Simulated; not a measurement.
Consider LiIn.

Space group Fd-3m.

```cif
data_structure
_symmetry_space_group_name_H-M 'P 1'
_symmetry_Int_Tables_number 1
_cell_length_a 6.7860
_cell_length_b 6.7860
_cell_length_c 6.7860
_cell_angle_alpha 90.000
_cell_angle_beta 90.000
_cell_angle_gamma 90.000
_cell_volume 312.49
loop_
_atom_site_label
_atom_site_type_symbol
_atom_site_fract_x
_atom_site_fract_y
_atom_site_fract_z
_atom_site_occupancy
Li1 Li 0.00000 0.00000 0.00000 1
Li2 Li 0.50000 0.50000 0.00000 1
Li3 Li 0.50000 0.00000 0.50000 1
Li4 Li 0.00000 0.50000 0.50000 1
Li5 Li 0.25000 0.25000 0.25000 1
Li6 Li 0.75000 0.75000 0.25000 1
Li7 Li 0.75000 0.25000 0.75000 1
Li8 Li 0.25000 0.75000 0.75000 1
In1 In 0.50000 0.00000 0.00000 1
In2 In 0.00000 0.50000 0.00000 1
In3 In 0.00000 0.00000 0.50000 1
In4 In 0.50000 0.50000 0.50000 1
In5 In 0.75000 0.25000 0.25000 1
In6 In 0.25000 0.75000 0.25000 1
In7 In 0.25000 0.25000 0.75000 1
In8 In 0.75000 0.75000 0.75000 1
```

Theory: DFT PBE, scalar-relativistic, plane waves, PAW.

How does the converged density differ from a superposition of free atoms?

In–In (2.94 Å): Δρ is +0.04 e/Å³ at the midpoint. Li–Li (2.94 Å): Δρ is −0.011 e/Å³ at the midpoint. In–Li (2.94 Å): Δρ is about zero at the midpoint. Over the whole cell, outside the masked cores, the largest gain, 0.04 e/Å³, lies 1.4 Å from an indium nucleus, and the largest loss lies at the edge of the masked core of In. In all about 0.12 e an atom is rearranged against the free atoms. Bader charges: Li +0.84 and In −0.84 e. Among metals such charges hang on how the charge between the atoms is shared out.

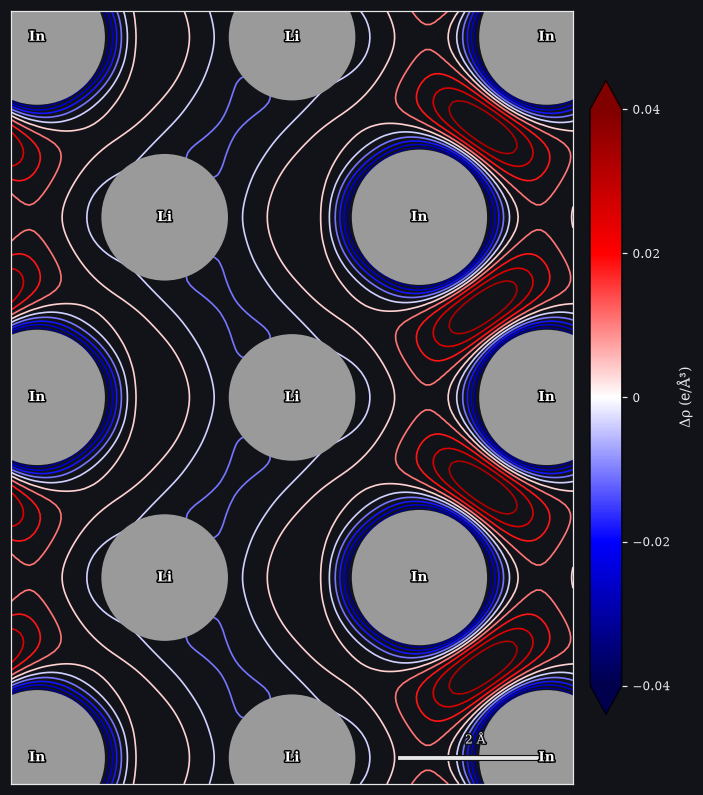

Computed deformation density: a map on the (101) plane of the conventional cell, with grey discs over the atomic cores.

Cores are masked to 0.8 Å (Li) and 0.9 Å (In).

Core electrons are frozen (PAW), so the fields are smoothed inside the atomic spheres.

Run time: 54 s on 1 thread of Arm Neoverse N1, with other jobs on the host, peak memory 0.39 GiB.
